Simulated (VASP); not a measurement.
Geometry relaxation of AgBr

The run: geometry relaxation of AgBr (2 atoms in the cell). Method and program: Kohn-Sham DFT of a periodic cell, PBEsol, VASP PAW PBE potentials, recommended, no spin polarisation (VASP 6.6.1).

The structure derives from an entry of the Crystallography Open Database.

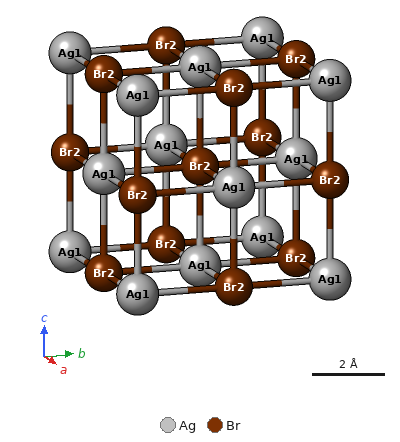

Fig. 1: The input geometry (ball-and-stick view of the cell 4 times as large as that of the calculation, set on its symmetry axes, seen slightly off an axis; atoms are numbered from 1 in the order of the input). Near neighbours in the crystal (not all of them lie inside the picture): Ag has 6 Br at 2.84 Å; Br has 6 Ag at 2.84 Å.

### Results in brief

- outcome: converged
- space group (tolerance 0.01 Å): Fm-3m (225)
- electrons treated: 18
- free energy: −5.6986 eV
- Fermi energy: 4.148 eV
- gap on the k-point mesh: 0.50 eV
- pressure: 0.00 GPa
- final volume: 45.64 Å³
- largest force (length of the vector) at the end: under 0.001 eV/Å
- final cell: a = 4.011 Å, b = 4.011 Å, c = 4.011 Å, α = 60.00°, β = 60.00°, γ = 60.00°
- hardware: 1 thread of Intel Xeon (Granite Rapids), 64 GiB of memory available, shared host
- wall time: 10 s
- peak memory: 0.19 GiB

### INCAR
```
SYSTEM = AgBr
ALGO = Normal ; EDIFF = 1E-7
EDIFFG = -0.005 ; ENCUT = 600
GGA = PS ; IBRION = 2
ISIF = 3 ; ISMEAR = 0
LASPH = .TRUE. ; LCHARG = .FALSE.
LREAL = .FALSE. ; LWAVE = .FALSE.
NELM = 80 ; NSW = 90
PREC = Accurate ; SIGMA = 0.03
```

### KPOINTS
```
k-points
0
G
  8 8 8
  0 0 0
```

### POSCAR
```
AgBr                                    
1.0
   -0.0000000000      2.8355700778      2.8355700778
    2.8355700778      0.0000000000      2.8355700778
    2.8355700778      2.8355700778     -0.0000000000
  Ag              Br            
     1     1
Direct
     1.0000000000000000    1.0000000000000000    0.0000000000000000
     0.5000000000000000    0.5000000000000000    0.5000000000000000
```

Run as:
```bash
cat potpaw_PBE.64/Ag/POTCAR potpaw_PBE.64/Br/POTCAR > POTCAR
mpirun -np 1 vasp_std > vasp.out
```

### OSZICAR
```
N       E                     dE             d eps       ncg     rms          rms(c)
DAV:   1     0.109107006014E+03    0.10911E+03   -0.93573E+03   762   0.139E+03
DAV:   2    -0.140549700020E+01   -0.11051E+03   -0.10388E+03   854   0.261E+02
DAV:   3    -0.580001387819E+01   -0.43945E+01   -0.43743E+01   889   0.557E+01
DAV:   4    -0.582783617590E+01   -0.27822E-01   -0.27820E-01   814   0.490E+00
DAV:   5    -0.582806172243E+01   -0.22555E-03   -0.22554E-03   899   0.444E-01    0.699E+00
DAV:   6    -0.570197723813E+01    0.12608E+00   -0.35972E-01   774   0.878E+00    0.453E+00
DAV:   7    -0.569938608565E+01    0.25912E-02   -0.56990E-02   754   0.188E+00    0.183E+00
DAV:   8    -0.569861375240E+01    0.77233E-03   -0.35175E-03   804   0.746E-01    0.296E-01
DAV:   9    -0.569855366540E+01    0.60087E-04   -0.50340E-04   834   0.306E-01    0.400E-02
DAV:  10    -0.569855888955E+01   -0.52241E-05   -0.21312E-05   769   0.663E-02    0.172E-02
DAV:  11    -0.569856277121E+01   -0.38817E-05   -0.70423E-06   774   0.264E-02    0.666E-03
DAV:  12    -0.569856234120E+01    0.43001E-06   -0.84474E-07   825   0.114E-02    0.227E-03
DAV:  13    -0.569856236097E+01   -0.19769E-07   -0.25647E-07   733   0.385E-03
   1 F= -.56985624E+01 E0= -.56985624E+01  d E =-.569856E+01
       N       E                     dE             d eps       ncg     rms          rms(c)
DAV:   1    -0.569868166461E+01   -0.11932E-03   -0.21072E-03   754   0.525E-01    0.703E-02
DAV:   2    -0.569857621768E+01    0.10545E-03   -0.31470E-04   754   0.240E-01    0.237E-02
DAV:   3    -0.569856845873E+01    0.77590E-05   -0.20812E-05   764   0.367E-02    0.161E-02
DAV:   4    -0.569856698165E+01    0.14771E-05   -0.17137E-06   799   0.131E-02    0.512E-03
DAV:   5    -0.569856664209E+01    0.33956E-06   -0.60902E-07   779   0.129E-02    0.165E-03
DAV:   6    -0.569856658225E+01    0.59842E-07   -0.16337E-07   401   0.604E-03
   2 F= -.56985666E+01 E0= -.56985666E+01  d E =-.422127E-05
```

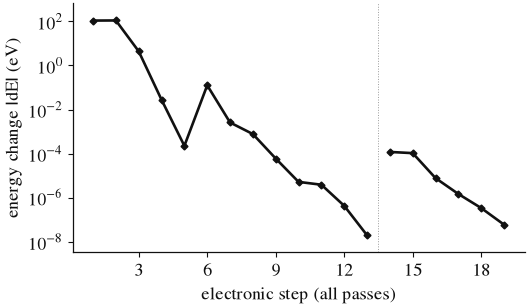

Fig. 2: Convergence of the self-consistent field: energy change |dE| against the electronic step. Each stretch between dotted lines is the SCF of one geometry step of a relaxation. The 2 ionic steps take 6 to 13 electronic steps each. The density is held fixed in the first few steps, and dE rises again when its update begins.

### Parts of OUTCAR
```
SYSTEM = AgBr
   EDIFF = 1E-7
   EDIFFG = -0.005
   ENCUT = 600
   GGA = PS
   IBRION = 2
   ISIF = 3
   ISMEAR = 0
   LASPH = .TRUE.
   LREAL = .FALSE.
   NELM = 80
   NSW = 90
   PREC = Accurate

 ion  position               nearest neighbor table
   1  0.000  0.000  0.000-   2 2.84   2 2.84   2 2.84   2 2.84   2 2.84   2 2.84
   2  0.500  0.500  0.500-   1 2.84   1 2.84   1 2.84   1 2.84   1 2.84   1 2.84

  LATTYP: Found a face centered cubic cell.
 ALAT       =     5.6711401556

  Lattice vectors:

 A1 = (   0.0000000000,   2.8355700778,   2.8355700778)
 A2 = (   2.8355700778,   0.0000000000,   2.8355700778)
 A3 = (   2.8355700778,   2.8355700778,   0.0000000000)

Analysis of symmetry for initial positions (statically):
=====================================================================
 Subroutine PRICEL returns:
 Original cell was already a primitive cell.

 Routine SETGRP: Setting up the symmetry group for a
 face centered cubic supercell.

 Subroutine GETGRP returns: Found 48 space group operations
 (whereof 48 operations were pure point group operations)
 out of a pool of 48 trial point group operations.

The static configuration has the point symmetry O_h .

Analysis of symmetry for dynamics (positions and initial velocities):
=====================================================================
 Subroutine PRICEL returns:
 Original cell was already a primitive cell.

 Routine SETGRP: Setting up the symmetry group for a
 face centered cubic supercell.

 Subroutine GETGRP returns: Found 48 space group operations
 (whereof 48 operations were pure point group operations)
 out of a pool of 48 trial point group operations.

The dynamic configuration has the point symmetry O_h .

 Subroutine INISYM returns: Found 48 space group operations
 (whereof 48 operations are pure point group operations),
 and found     1 'primitive' translations

----------------------------------------------------------------------------------------

                                     Primitive cell

  volume of cell :      45.5986

  direct lattice vectors                    reciprocal lattice vectors
     0.000000000  2.835570078  2.835570078    -0.176331385  0.176331385  0.176331385
     2.835570078  0.000000000  2.835570078     0.176331385 -0.176331385  0.176331385
     2.835570078  2.835570078  0.000000000     0.176331385  0.176331385 -0.176331385

  length of vectors
     4.010101661  4.010101661  4.010101661     0.305414918  0.305414918  0.305414918

  position of ions in fractional coordinates (direct lattice)
     0.000000000  0.000000000  0.000000000
     0.500000000  0.500000000  0.500000000

  ion indices of the primitive-cell ions
   primitive index   ion index
                 1           1
                 2           2

----------------------------------------------------------------------------------------

 KPOINTS: k-points

Automatic generation of k-mesh.
 Grid dimensions read from file:
 generate k-points for:    8    8    8

 Generating k-lattice:

  Cartesian coordinates                     Fractional coordinates (reciprocal lattice)
    -0.022041423  0.022041423  0.022041423     0.125000000  0.000000000  0.000000000
     0.022041423 -0.022041423  0.022041423     0.000000000  0.125000000  0.000000000
     0.022041423  0.022041423 -0.022041423     0.000000000  0.000000000  0.125000000

  Length of vectors
     0.038176865  0.038176865  0.038176865

  Shift w.r.t. Gamma in fractional coordinates (k-lattice)
     0.000000000  0.000000000  0.000000000

 Subroutine IBZKPT returns following result:
 ===========================================

 Found     29 irreducible k-points:

 Following reciprocal coordinates:
            Coordinates               Weight
  0.000000  0.000000  0.000000      1.000000
  0.125000  0.000000  0.000000      8.000000
  0.250000  0.000000  0.000000      8.000000
  0.375000  0.000000  0.000000      8.000000
  0.500000  0.000000  0.000000      4.000000
  0.125000  0.125000  0.000000      6.000000
  0.250000  0.125000  0.000000     24.000000
  0.375000  0.125000  0.000000     24.000000
  0.500000  0.125000  0.000000     24.000000
 -0.375000  0.125000  0.000000     24.000000
 -0.250000  0.125000  0.000000     24.000000
 -0.125000  0.125000  0.000000     12.000000
  0.250000  0.250000  0.000000      6.000000
  0.375000  0.250000  0.000000     24.000000
  0.500000  0.250000  0.000000     24.000000
 -0.375000  0.250000  0.000000     24.000000
 -0.250000  0.250000  0.000000     12.000000
  0.375000  0.375000  0.000000      6.000000
  0.500000  0.375000  0.000000     24.000000
 -0.375000  0.375000  0.000000     12.000000
  0.500000  0.500000  0.000000      3.000000
  0.375000  0.250000  0.125000     24.000000
  0.500000  0.250000  0.125000     48.000000
 -0.375000  0.250000  0.125000     24.000000
 [... further k-points ...]
   k-points           NKPTS =     29   k-points in BZ     NKDIM =     29   number of bands    NBANDS=     13
   number of dos      NEDOS =    301   number of ions     NIONS =      2
   total plane-waves  NPLWV =  32768
   dimension x,y,z NGX =    32 NGY =   32 NGZ =   32
   dimension x,y,z NGXF=    64 NGYF=   64 NGZF=   64
   ions per type =               1   1
   NGX,Y,Z   is equivalent  to a cutoff of  13.27, 13.27, 13.27 a.u.
   NGXF,Y,Z  is equivalent  to a cutoff of  26.53, 26.53, 26.53 a.u.
 SYSTEM =  AgBr
   PREC   = accura    normal or accurate (medium, high low for compatibility)
   ISTART =      0    job   : 0-new  1-cont  2-samecut
   ICHARG =      2    charge: 1-file 2-atom 10-const
   ISPIN  =      1    spin polarized calculation?
   LNONCOLLINEAR =      F non collinear calculations
   LSORBIT =      F    spin-orbit coupling
   LASPH  =      T    aspherical Exc in radial PAW
   ENCUT  =  600.0 eV  44.10 Ry    6.64 a.u.   8.01  8.01  8.01*2*pi/ulx,y,z
   NELM   =     80;   NELMIN=  2; NELMDL= -5     # of ELM steps
   EDIFF  = 0.1E-06   stopping-criterion for ELM
   LREAL  =      F    real-space projection
   EDIFFG = -.5E-02   stopping-criterion for IOM
   NSW    =     90    number of steps for IOM
   IBRION =      2    ionic relax: 0-MD 1-quasi-New 2-CG
   NFREE  =      1    steps in history (QN), initial steepest desc. (CG)
   ISIF   =      3    stress and relaxation
   ISYM   =      2    0-nonsym 1-usesym 2-fastsym
   POTIM  = 0.5000    time-step for ionic-motion
   TEBEG  =    0.0;   TEEND  =   0.0 temperature during run
   PSTRESS=    0.0 pullay stress
   NELECT =      18.0000    total number of electrons
   NUPDOWN=      -1.0000    fix difference up-down
   EMIN   =  10.00;   EMAX   =-10.00  energy-range for DOS
   EFERMI =   0.00;   METHOD = LEGACY
   ISMEAR =     0;   SIGMA  =   0.03  broadening in eV -4-tet -1-fermi 0-gaus
   EFERMI_NEDOS =   21; number of points for ismear=-14 and -15
   IALGO  =     38    algorithm
   IMIX   =      4    mixing-type and parameters
     AMIX     =   0.40;   BMIX     =  1.00
     AMIX_MAG =   1.60;   BMIX_MAG =  1.00
  volume/ion in A,a.u.               =      22.80       153.86
  Fermi-wavevector in a.u.,A,eV,Ry     =   1.200923  2.269416 19.622552  1.442217
  Thomas-Fermi vector in A             =   2.336746
   LORBIT       =      0    0 simple, 1 ext, 2 COOP (PROOUT), +10 PAW based schemes
   GGA     = PS    functional components
   LHFCALC =     F    Hartree Fock is set to
   AEXX    =    0.0000 exact exchange contribution
   IVDW    =     0    specifies the selected vdW correction
   LEPSILON=     F    determine dielectric tensor
   LRPA    =     F    only Hartree local field effects (RPA)
 conjugate gradient relaxation of ions
 non-spin polarized calculation
 Gauss-broadening in eV      SIGMA  =   0.03
  energy-cutoff  :      600.00
  volume of cell :       45.60
 maximum number of plane-waves:      1540
   NGX = 17   NGY = 17   NGZ = 17

--------------------------------------- Ionic step        1  -------------------------------------------

 number of electron      18.0000002 magnetization

 Free energy of the ion-electron system (eV)
  ---------------------------------------------------
  ext. energy  EPLUGINS =         0.00000000
  ---------------------------------------------------
  free energy    TOTEN  =        -5.69856236 eV

  energy without entropy =       -5.69856236  energy(sigma->0) =       -5.69856236

------------------------ aborting loop because EDIFF is reached ----------------------------------------

  FORCE on cell =-STRESS in cart. coord.  units (eV):
  Direction    XX          YY          ZZ          XY          YZ          ZX
  --------------------------------------------------------------------------------------
  -------------------------------------------------------------------------------------
  Total        0.0111246      0.0111246      0.0111246     -0.0000000      0.0000000     -0.0000000
  in kB        0.3908816      0.3908816      0.3908816     -0.0000000      0.0000000     -0.0000000
  external PRESSURE =       0.3908816 kB  Pullay stress =       0.0000000 kB

 VOLUME and BASIS-vectors are now :
 -----------------------------------------------------------------------------
  energy-cutoff  :      600.00
  volume of cell :       45.60
      direct lattice vectors                 reciprocal lattice vectors
     0.000000000  2.835570078  2.835570078    -0.176331385  0.176331385  0.176331385
     2.835570078  0.000000000  2.835570078     0.176331385 -0.176331385  0.176331385
     2.835570078  2.835570078  0.000000000     0.176331385  0.176331385 -0.176331385

 POSITION                                       TOTAL-FORCE (eV/Angst)
 -----------------------------------------------------------------------------------
      0.00000      0.00000      0.00000         0.000000     -0.000000      0.000000
      2.83557      2.83557      2.83557         0.000000      0.000000     -0.000000
 -----------------------------------------------------------------------------------
    total drift:                                0.000000     -0.000000     -0.000000

  FREE ENERGIE OF THE ION-ELECTRON SYSTEM (eV)
  ---------------------------------------------------
  free  energy   TOTEN  =        -5.6985623610 eV

  energy  without entropy=       -5.6985623610  energy(sigma->0) =       -5.69856236

--------------------------------------- Ionic step        2  -------------------------------------------

 number of electron      18.0000002 magnetization

 Free energy of the ion-electron system (eV)
  ---------------------------------------------------
  ext. energy  EPLUGINS =         0.00000000
  ---------------------------------------------------
  free energy    TOTEN  =        -5.69856658 eV

  energy without entropy =       -5.69856658  energy(sigma->0) =       -5.69856658

 E-fermi :   4.1480     XC(G=0): -10.2685     alpha+bet : -9.6239

 val. band max:        3.9456548359   @ k =   0.5000   0.0000   0.0000
 cond. band min:       4.4438158763   @ k =   0.0000   0.0000   0.0000
 fundamental gap:      0.4981610404
 Fermi energy:         4.1479807173

 k-point     1 :       0.0000    0.0000    0.0000
  band No.  band energies     occupation
      1     -11.4056      2.00000
      2       0.9617      2.00000
      3       0.9617      2.00000
      4       0.9617      2.00000
      5       0.9620      2.00000
      6       0.9620      2.00000
      7       1.8661      2.00000
      8       1.8661      2.00000
      9       1.8661      2.00000
     10       4.4438      0.00000
     11      13.7464      0.00000
     12      13.7464      0.00000
     13      13.7464      0.00000

 k-point     2 :       0.1250    0.0000    0.0000
  band No.  band energies     occupation
      1     -11.3376      2.00000
      2       0.5364      2.00000
      3       0.5364      2.00000
      4       0.5689      2.00000
      5       1.0097      2.00000
      6       1.0097      2.00000
      7       1.5010      2.00000
      8       2.3681      2.00000
      9       2.3681      2.00000
     10       5.3435      0.00000
     11      12.3462      0.00000
     12      13.3854      0.00000
     13      13.3854      0.00000

 k-point     3 :       0.2500    0.0000    0.0000
  band No.  band energies     occupation
      1     -11.1653      2.00000
      2      -0.5103      2.00000
      3      -0.0089      2.00000
      4      -0.0089      2.00000
      5       1.1287      2.00000
      6       1.1287      2.00000
      7       1.4786      2.00000
      8       3.1137      2.00000
      9       3.1137      2.00000
     10       6.7226      0.00000
     11      10.9624      0.00000
     12      12.0411      0.00000
     13      12.0411      0.00000

 k-point     4 :       0.3750    0.0000    0.0000
  band No.  band energies     occupation
      1     -10.9796      2.00000
      2      -1.3824      2.00000
      3      -0.3730      2.00000
      4      -0.3730      2.00000
      5       1.2528      2.00000
      6       1.2528      2.00000
      7       1.5993      2.00000
      8       3.7098      2.00000
      9       3.7098      2.00000
     10       7.3802      0.00000
     11      10.5475      0.00000
     12      10.9267      0.00000
     13      10.9267      0.00000

 k-point     5 :       0.5000    0.0000    0.0000
  band No.  band energies     occupation
      1     -10.8981      2.00000
      2      -1.7050      2.00000
      3      -0.4991      2.00000
      4      -0.4991      2.00000
      5       1.3058      2.00000
      6       1.3058      2.00000
      7       1.6653      2.00000
      8       3.9457      2.00000
      9       3.9457      2.00000
     10       7.3877      0.00000
     11      10.5064      0.00000
     12      10.5064      0.00000
     13      10.6722      0.00000

 [... the levels of 18 k-points are left out ...]

 k-point    24 :      -0.3750    0.2500    0.1250
  band No.  band energies     occupation
      1     -10.8645      2.00000
      2      -1.2525      2.00000
      3      -0.4239      2.00000
      4      -0.3754      2.00000
      5       1.2514      2.00000
      6       1.3128      2.00000
      7       1.6093      2.00000
      8       2.6532      2.00000
      9       3.2686      2.00000
     10       8.3872      0.00000
     11       8.9765      0.00000
     12      11.6522      0.00000
     13      11.7807      0.00000

 [... further k-points ...]

------------------------ aborting loop because EDIFF is reached ----------------------------------------

  FORCE on cell =-STRESS in cart. coord.  units (eV):
  Direction    XX          YY          ZZ          XY          YZ          ZX
  --------------------------------------------------------------------------------------
  -------------------------------------------------------------------------------------
  Total       -0.0008874     -0.0008874     -0.0008874      0.0000000      0.0000000      0.0000000
  in kB       -0.0311536     -0.0311536     -0.0311536      0.0000000      0.0000000      0.0000000
  external PRESSURE =      -0.0311536 kB  Pullay stress =       0.0000000 kB

 VOLUME and BASIS-vectors are now :
 -----------------------------------------------------------------------------
  energy-cutoff  :      600.00
  volume of cell :       45.64
      direct lattice vectors                 reciprocal lattice vectors
     0.000000000  2.836330977  2.836330977    -0.176284081  0.176284081  0.176284081
     2.836330977  0.000000000  2.836330977     0.176284081 -0.176284081  0.176284081
     2.836330977  2.836330977  0.000000000     0.176284081  0.176284081 -0.176284081

 POSITION                                       TOTAL-FORCE (eV/Angst)
 -----------------------------------------------------------------------------------
      2.83633      5.67266      2.83633         0.000000     -0.000000      0.000000
      2.83633      2.83633      2.83633        -0.000000      0.000000     -0.000000
 -----------------------------------------------------------------------------------
    total drift:                               -0.000000     -0.000000     -0.000000

  FREE ENERGIE OF THE ION-ELECTRON SYSTEM (eV)
  ---------------------------------------------------
  free  energy   TOTEN  =        -5.6985665822 eV

  energy  without entropy=       -5.6985665822  energy(sigma->0) =       -5.69856658

 reached required accuracy - stopping structural energy minimisation
```

### CONTCAR
```
AgBr
   1.00000000000000
     0.0000000000000000    2.8363309774506820    2.8363309774506820
     2.8363309774506820    0.0000000000000000    2.8363309774506820
     2.8363309774506820    2.8363309774506820    0.0000000000000000
  Ag              Br
     1     1
Direct
     1.0000000000000000    0.0000000000000000    1.0000000000000000
     0.5000000000000000    0.5000000000000000    0.5000000000000000

  0.00000000E+00  0.00000000E+00  0.00000000E+00
  0.00000000E+00  0.00000000E+00  0.00000000E+00
```

### Trajectory as extended XYZ (Å, eV, eV/Å), 2 frames, from step=0 to step=1
```
2
Lattice="0.0000 2.8356 2.8356 2.8356 0.0000 2.8356 2.8356 2.8356 0.0000" Properties=species:S:1:pos:R:3:forces:R:3 step=0 energy=-5.69856
Ag    0.0000    0.0000    0.0000    0.0000   0.0000   0.0000
Br    2.8356    2.8356    2.8356    0.0000   0.0000   0.0000
2
Lattice="0.0000 2.8363 2.8363 2.8363 0.0000 2.8363 2.8363 2.8363 0.0000" Properties=species:S:1:pos:R:3:forces:R:3 step=1 energy=-5.69857
Ag    2.8363    5.6727    2.8363    0.0000   0.0000   0.0000
Br    2.8363    2.8363    2.8363    0.0000   0.0000   0.0000
```
